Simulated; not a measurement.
The coordinates of a crystal:

```
CELL_PARAMETERS angstrom
2.93318 0.00000 0.00000
0.00000 2.93318 0.00000
0.00000 0.00000 2.93318
ATOMIC_POSITIONS crystal
Al 0.00000 0.00000 0.00000
Ru 0.50000 0.50000 0.50000
```

Q: Before looking at a picture, describe the arrangement of atoms.

A: The material is AlRu. The structure has Pm-3m (No. 221) symmetry and a primitive cubic lattice. The structure type is caesium chloride (CsCl, B2) type. With Z = 1, the cell contains 1 Al, 1 Ru. The neighbours of Al are eight Ru in a cubic arrangement at 2.54 Å. The Ru atoms are each bonded to eight Al in a cubic arrangement at 2.54 Å. Some metal-metal contacts may not be counted. The bonds build a three-dimensional framework.

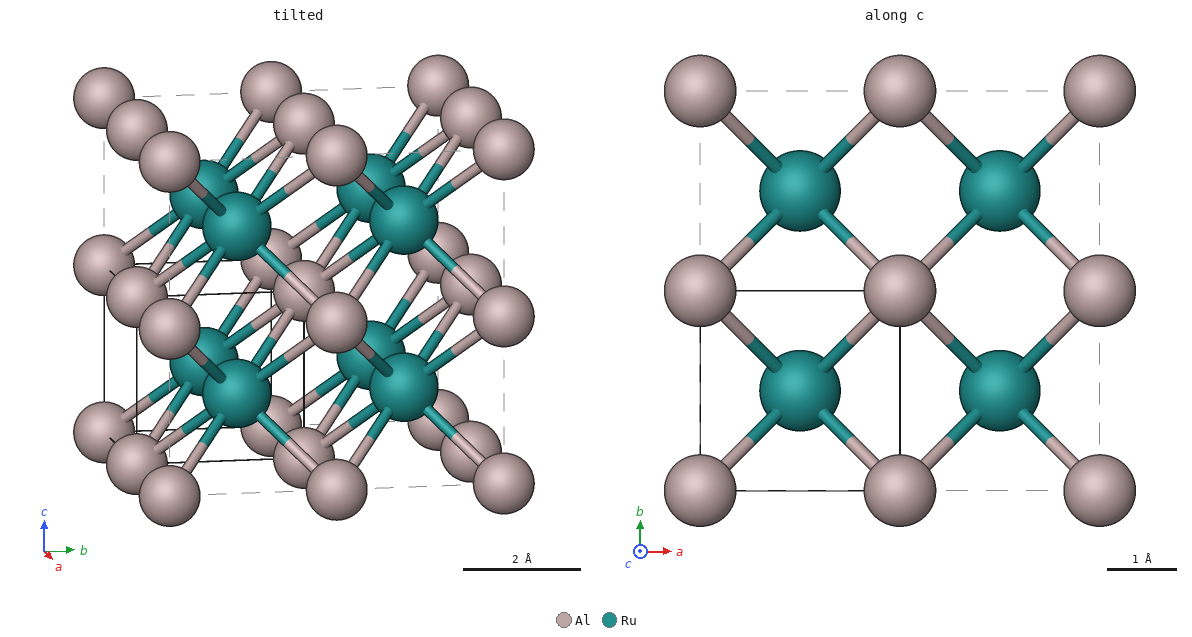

Drawn in the ball-and-stick manner and seen slightly off an axis and along the c axis. A block of 2×2×2 cells is shown, with one conventional unit cell in solid outline.

The initial geometry was a structure as deposited in the Crystallography Open Database. The cell was then strained or its atoms displaced on purpose. It was run through an electronic-structure code as a DFT input.

At this level of theory the cell isn't at rest (compressed, at 11 GPa), so its distances can differ from those at equilibrium, the more so the softer the solid.

Run time: the PBEsol elastic-constant run behind this (2 atoms in its input) took 57 s of wall time on one thread of Intel Xeon Platinum 8259CL (Skylake/Cascade Lake), with a peak memory of 0.51 GiB. Launch command: `dft run input.yaml --threads 1 --pin off --max-ram 3072MiB --backend cpu --events-out ev --progress --plain --runs-dir out`. The host was shared with other jobs. The program was a development build.
